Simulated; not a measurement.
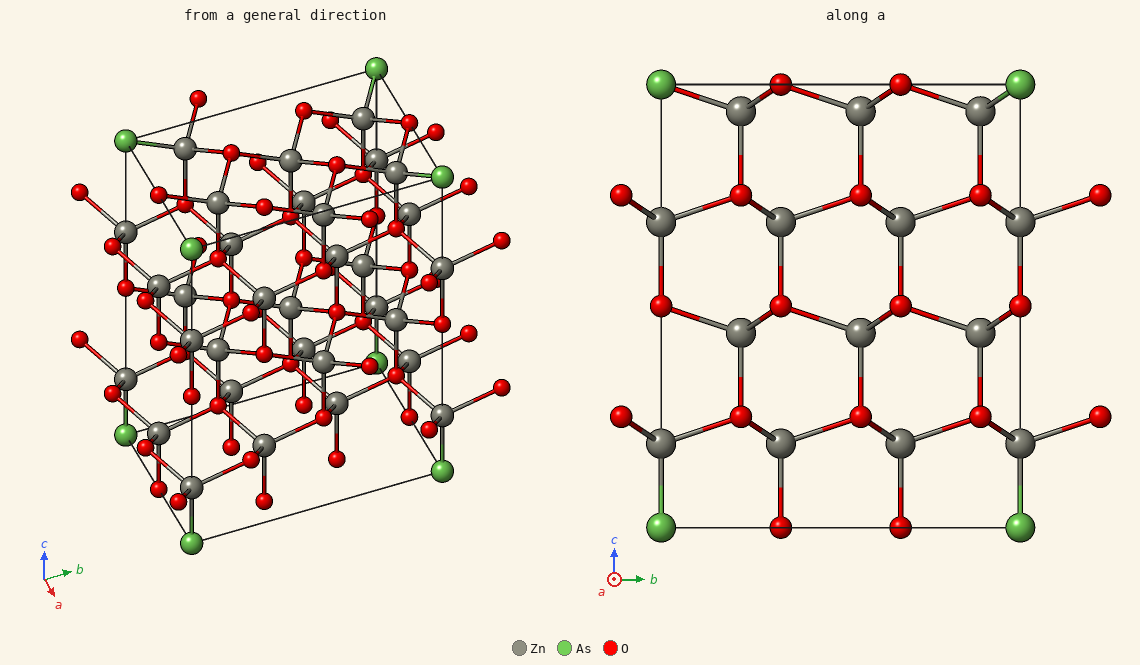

The image is a ball-and-stick drawing of a crystal, viewed from a general direction and along the a axis. One cell (the run's own, in a reduced setting) is framed, with atoms on its boundary repeated. Some atoms of the next cells are drawn as well.

Bonds shown: As–Zn up to 3.13 Å, O–Zn up to 2.44 Å (cut-off distances).

The composition is Zn24AsO23.

Q: What does the coordination shell of O look like?

A: Four Zn in a tetrahedral arrangement.

Q: How far does the bonding extend?

A: The bonds build a three-dimensional framework.

The cell started as a measured structure from the Crystallography Open Database, repeated into a supercell with a point defect put in. Earlier steps of the study may have refined or changed the cell and positions. The program was used for an electronic-structure calculation on it.

At this level of theory the cell isn't at rest (compressed, at 12 GPa and force components up to 6.2 eV/Å), so its distances can differ from those at equilibrium, the more so the softer the solid.

Cost: a run of the calculation behind this (48 atoms in its input) took 79 s (wall time) on 4 threads of Arm Neoverse V2, with a peak memory of 3.4 GiB. The command was `dft run input.yaml --threads 4 --pin off --max-ram 8192MiB --backend cpu --events-out ev --progress --plain --runs-dir out`. The host was shared, and the program was a development build.
